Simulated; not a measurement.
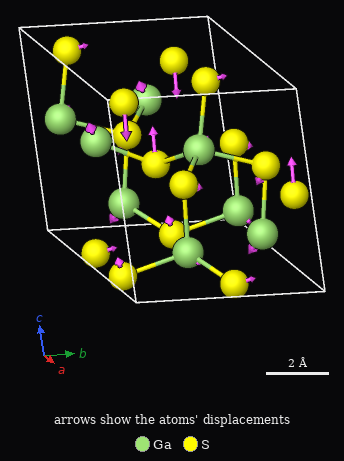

One vibrational mode of solid Ga$_{2}$S$_{3}$ at the zone centre. The pink arrows are the displacements of the atoms (eigenvector over the root of the mass), of arbitrary overall length and sign. Style: ball-and-stick. Shown: the conventional cell (2 times the calculation's cell), slightly off an axis. Lengths and directions refer to the drawn axes.

Computed with DFT PBEsol, scalar-relativistic, plane waves, PAW.

The input:
```yaml
crystal:
  lattice:
    - [5.5608523527, -3.1961619528, 0.0133465474]
    - [5.5608523527, 3.1961619528, 0.0133465474]
    - [-3.6242942459, 0.0, 5.9936937234]
  atoms:
    - { symbol: Ga, position: [0.6380039143, 0.4444740739, 0.1250786882] }
    - { symbol: Ga, position: [0.4444740739, 0.6380039143, 0.6250786882] }
    - { symbol: Ga, position: [0.2672622943, 0.1334847129, 0.1160959003] }
    - { symbol: Ga, position: [0.1334847129, 0.2672622943, 0.6160959003] }
    - { symbol: S, position: [0.9078507871, 0.0806174682, 0.9799453211] }
    - { symbol: S, position: [0.0806174682, 0.9078507871, 0.4799453211] }
    - { symbol: S, position: [0.4346190291, 0.242006622, 0.501835577] }
    - { symbol: S, position: [0.242006622, 0.4346190291, 1.001835577] }
    - { symbol: S, position: [0.5916118382, 0.75864926, 0.0098545134] }
    - { symbol: S, position: [0.75864926, 0.5916118382, 0.5098545134] }
basis:
  ecutwfc: 420
kpoints:
  mp_grid: { grid: [6, 6, 6] }
hamiltonian:
  xc: pbesol
scf:
  occupations: { method: fixed }
output:
  eigenvalues: true
phonons:
  method: dfpt
  dielectric: true
  rigid_motions: translations
  eigenvectors: true
```

Launched with:
```bash
dft run input.yaml --threads 2 --pin off --max-ram 7168MiB --backend cpu --events-out ev --progress --plain --runs-dir out
```

Frequencies are those without the non-analytic (LO–TO) term.

Question: Describe the mode and give its frequency.

Answer: This is the A″ mode at 108 cm⁻¹, optical level 5 of 23, counted from below (close levels taken together), infrared- and Raman-active by symmetry. It mainly bends the Ga–S bonds; the kinetic energy is shared as S 59 %, Ga 41 %. Its infrared intensity is 0.086 (D/Å)²/amu.

The PBEsol phonon run behind this took 21 min on 2 threads of Intel Xeon Platinum 8488C (Sapphire Rapids), with a peak memory of 5.3 GiB. The host was shared, so the time is rough. The program was a development build.
